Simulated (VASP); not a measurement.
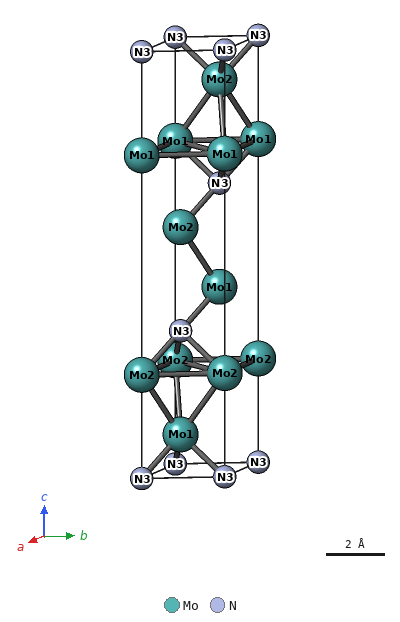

The structure of run 1 (ball-and-stick view of the cell 3 times as large as that of the calculation, set on its symmetry axes, seen slightly off an axis; atoms are numbered from 1 in the order of the input). Near neighbours in the crystal (not all of them lie inside the picture): Mo has 9 Mo at 2.83 to 2.88 Å and 3 N at 2.15 Å; N has 6 Mo at 2.15 Å.

# Mo₂N: a changed input and its effect

System: Mo₂N (R-3m, 3 atoms in the cell).
Method of run 1: Kohn-Sham DFT of a periodic cell, PBEsol, spin-orbit coupling, VASP PAW PBE potentials, recommended, no spin polarisation (VASP 6.6.1).

The structure derives from a Materials Project entry. 

**INCAR, run 1**
```
ALGO     = Normal         # electronic algorithm
EDIFF    = 1E-6           # SCF threshold, eV
EDIFFG   = -0.02          # ionic threshold
ENCUT    = 600            # plane-wave cutoff, eV
GGA      = PS             # functional
GGA_COMPAT= False        
IBRION   = 2              # ionic algorithm
ISIF     = 3              # what is computed and relaxed
ISMEAR   = -1             # smearing method
LASPH    = True           # aspherical terms in the spheres
LCHARG   = False          # write CHGCAR
LMAXMIX  = 4              # l up to which the mixer works
LNONCOLLINEAR= True           # non-collinear magnetism
LORBIT   = 11             # projections on sites
LREAL    = False          # projectors in reciprocal space
LSORBIT  = True           # spin-orbit coupling
LWAVE    = False          # write WAVECAR
MAGMOM   = 0 0 0 0 0 0 0 0 0 # initial moments
NELM     = 60             # most SCF steps
NSW      = 60             # ionic steps
PREC     = Accurate       # precision mode
SIGMA    = 0.05           # smearing width, eV
```

**KPOINTS, run 1**
```
k-points
0
Gamma
  8 8 8
```

**POSCAR, run 1**
```
Mo2N
1.0
    1.4407811828      0.8318354037      5.0020960731
   -1.4407811828      0.8318354037      5.0020960731
    0.0000000000     -1.6636708075      5.0020960731
Mo N
2 1
Direct
    0.7571085200      0.7571085200      0.7571085200
    0.2428914800      0.2428914800      0.2428914800
    0.0000000000      0.0000000000      0.0000000000
```

Command:
```bash
cat potpaw_PBE.64/Mo_sv/POTCAR potpaw_PBE.64/N/POTCAR > POTCAR
mpirun -np 1 vasp_ncl > vasp.out
```

Hardware: 1 thread of Intel Xeon (Granite Rapids), 144 GiB of memory available, shared host.

**OSZICAR and lines of OUTCAR (run 1)**
```
N       E                     dE             d eps       ncg     rms          rms(c)
DAV:   1     0.417165233793E+03    0.41717E+03   -0.22181E+04  5200   0.195E+03
DAV:   2    -0.159618111216E+02   -0.43313E+03   -0.42155E+03  5744   0.569E+02
DAV:   3    -0.365375747556E+02   -0.20576E+02   -0.20087E+02  7240   0.117E+02
DAV:   4    -0.368763582122E+02   -0.33878E+00   -0.33490E+00  6184   0.130E+01
DAV:   5    -0.368853602475E+02   -0.90020E-02   -0.89703E-02  6480   0.173E+00    0.334E+01
DAV:   6    -0.338973169636E+02    0.29880E+01   -0.21717E+01  6584   0.321E+01    0.932E+00
DAV:   7    -0.335208779875E+02    0.37644E+00   -0.26509E+00  6048   0.111E+01    0.589E+00
[...]
   5 F= -.33488311E+02 E0= -.33483218E+02  d E =-.168839E-01  mag=     0.0000    -0.0000    -0.0000
       N       E                     dE             d eps       ncg     rms          rms(c)
DAV:   1    -0.334994668077E+02   -0.11157E-01   -0.49433E-01  5200   0.707E+00    0.631E-01
DAV:   2    -0.334917596486E+02    0.77072E-02   -0.18803E-02  5880   0.127E+00    0.287E-01
DAV:   3    -0.334895089553E+02    0.22507E-02   -0.63978E-03  6088   0.715E-01    0.860E-02
DAV:   4    -0.334895100433E+02   -0.10880E-05   -0.29521E-04  6008   0.163E-01    0.445E-02
DAV:   5    -0.334895073872E+02    0.26561E-05   -0.16799E-05  6360   0.355E-02    0.137E-02
DAV:   6    -0.334895059987E+02    0.13885E-05   -0.37933E-06  5080   0.139E-02    0.524E-03
DAV:   7    -0.334895058899E+02    0.10879E-06   -0.68860E-07  3504   0.792E-03
   6 F= -.33489506E+02 E0= -.33484292E+02  d E =-.119516E-02  mag=    -0.0000    -0.0000     0.0000
[... from OUTCAR:]
  free energy    TOTEN  =       -33.48950589 eV
  energy without entropy =      -33.47907732  energy(sigma->0) =      -33.48429160
 E-fermi :  12.9206     XC(G=0): -13.8395     alpha+bet :-20.1823
  free  energy   TOTEN  =       -33.4895058899 eV
  energy  without entropy=      -33.4790773156  energy(sigma->0) =      -33.48429160
```

The input of run 2 differs as follows (lines with − go, lines with + come):
```diff
-GGA_COMPAT= False        
-LMAXMIX  = 4              # l up to which the mixer works
-LNONCOLLINEAR= True           # non-collinear magnetism
-LORBIT   = 11             # projections on sites
-LSORBIT  = True           # spin-orbit coupling
-MAGMOM   = 0 0 0 0 0 0 0 0 0 # initial moments
```

How does run 2 compare with run 1?

Spin–orbit coupling is switched off. The total energies belong to different methods, so their difference says nothing on which is more stable or more accurate. The SCF takes 46 iterations over all geometry steps against 48. On the same kind of shared host run 2 took about 0.15 times as long.

**OSZICAR and lines of OUTCAR (run 2)**
```
N       E                     dE             d eps       ncg     rms          rms(c)
DAV:   1     0.369673828545E+03    0.36967E+03   -0.22150E+04  2600   0.191E+03
DAV:   2    -0.195341484686E+02   -0.38921E+03   -0.37908E+03  2872   0.541E+02
DAV:   3    -0.363604610765E+02   -0.16826E+02   -0.16255E+02  3392   0.105E+02
DAV:   4    -0.366736481385E+02   -0.31319E+00   -0.30319E+00  2980   0.128E+01
DAV:   5    -0.366836618426E+02   -0.10014E-01   -0.99700E-02  3440   0.170E+00    0.329E+01
DAV:   6    -0.337167335136E+02    0.29669E+01   -0.21913E+01  3152   0.321E+01    0.911E+00
DAV:   7    -0.333324534644E+02    0.38428E+00   -0.32414E+00  2900   0.114E+01    0.571E+00
[...]
   5 F= -.33287600E+02 E0= -.33282499E+02  d E =-.172825E-01
       N       E                     dE             d eps       ncg     rms          rms(c)
DAV:   1    -0.332991140698E+02   -0.11515E-01   -0.51185E-01  2600   0.724E+00    0.639E-01
DAV:   2    -0.332911086278E+02    0.80054E-02   -0.18650E-02  2956   0.123E+00    0.288E-01
DAV:   3    -0.332888341964E+02    0.22744E-02   -0.65439E-03  3140   0.696E-01    0.858E-02
DAV:   4    -0.332888314513E+02    0.27451E-05   -0.28425E-04  3064   0.145E-01    0.456E-02
DAV:   5    -0.332888270557E+02    0.43956E-05   -0.21469E-05  3144   0.424E-02    0.106E-02
DAV:   6    -0.332888252210E+02    0.18347E-05   -0.86848E-06  2924   0.251E-02    0.325E-03
DAV:   7    -0.332888250342E+02    0.18682E-06   -0.52505E-07  1560   0.764E-03
   6 F= -.33288825E+02 E0= -.33283600E+02  d E =-.122546E-02
[... from OUTCAR:]
  free energy    TOTEN  =       -33.28882503 eV
  energy without entropy =      -33.27837596  energy(sigma->0) =      -33.28360050
 E-fermi :  12.9247     XC(G=0): -13.8404     alpha+bet :-20.1854
  free  energy   TOTEN  =       -33.2888250342 eV
  energy  without entropy=      -33.2783759620  energy(sigma->0) =      -33.28360050
```

**The two runs side by side**

| quantity | run 1 | run 2 |
| --- | --- | --- |
| outcome | converged | converged |
| free energy per atom (eV) | −11.1632 | −11.0963 |
| energy per atom, smearing taken to zero (eV) | −11.1614 | −11.0945 |
| gap on the mesh (eV) | 0.00 | 0.00 |
| pressure (GPa) | 0.14 | 0.14 |
| largest force (eV/Å) | 0.007 | 0.009 |
| SCF iterations | 48 | 46 |
| irreducible k-points | 65 | 65 |
| net moment of the cell (μB) | 0.00 | – |

For both runs: The cell holds an odd number of electrons but the run has no spin polarisation.

Wall time of the runs with 3 atoms in the input: PBEsol cell relaxation, 5.1 min; PBEsol cell relaxation with spin-orbit coupling, 34 min. They ran on one MPI rank of Intel Xeon 6975P-C (Granite Rapids). This isn't a like-for-like benchmark. The machines were shared with other jobs, which can slow a run.
